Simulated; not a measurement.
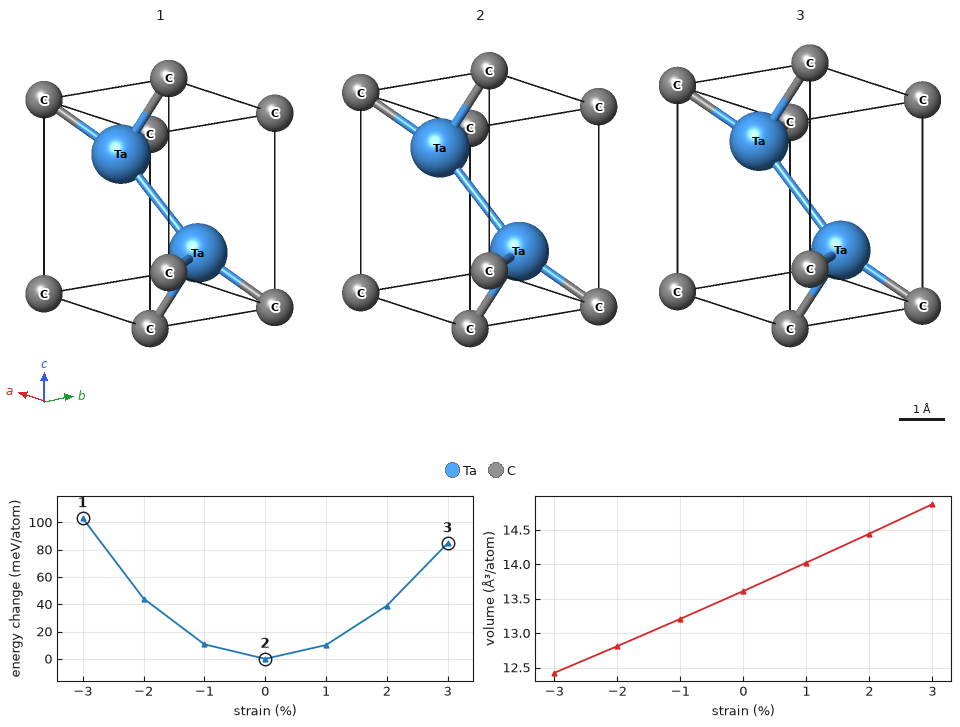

Members of a series of calculations on a crystal of Ta2C (set up in P-3m1), marked on the first curve. A ball-and-stick model of the cell of the calculation, seen from a free direction.

Theory: DFT PBEsol, scalar-relativistic, plane waves, PAW. (plane-wave cutoff 420 eV; k-point mesh 18 × 18 × 10; occupations gaussian; smearing width 0.1 eV; no spin polarisation)

> Which kind of strain is it, and how does the structure respond?

Equal strain along all axes, cell held, atoms relaxed. 1 (strain −3.0 %): energy change 103 meV/atom, volume 12.42 Å³ per atom. 2 (strain 0.0 %): energy change 0.0 meV/atom, volume 13.61 Å³ per atom. 3 (strain 3.0 %): energy change 84.6 meV/atom, volume 14.87 Å³ per atom. The rest compares 1 with 3. The drawn cell changes as follows: a = b 3.002 → 3.188 Å (+6.2 %), c 4.773 → 5.069 Å (+6.2 %); the volume changes by +19.7 %. Near-neighbour distances before and after: Ta–Ta 2.892 → 3.156 Å, Ta–Ta 3.004 → 3.109 to 3.188 Å, C–Ta 2.125 → 2.227 Å.

Wall times with 3 atoms in the input, where recorded: PBEsol single point, 12 s on one thread of Arm Neoverse V1; PBEsol relaxation (6 runs), 16 to 20 s each on one thread of Intel Xeon 6975P-C (Granite Rapids). This isn't a like-for-like benchmark. The hosts were shared, and the program was a development build.
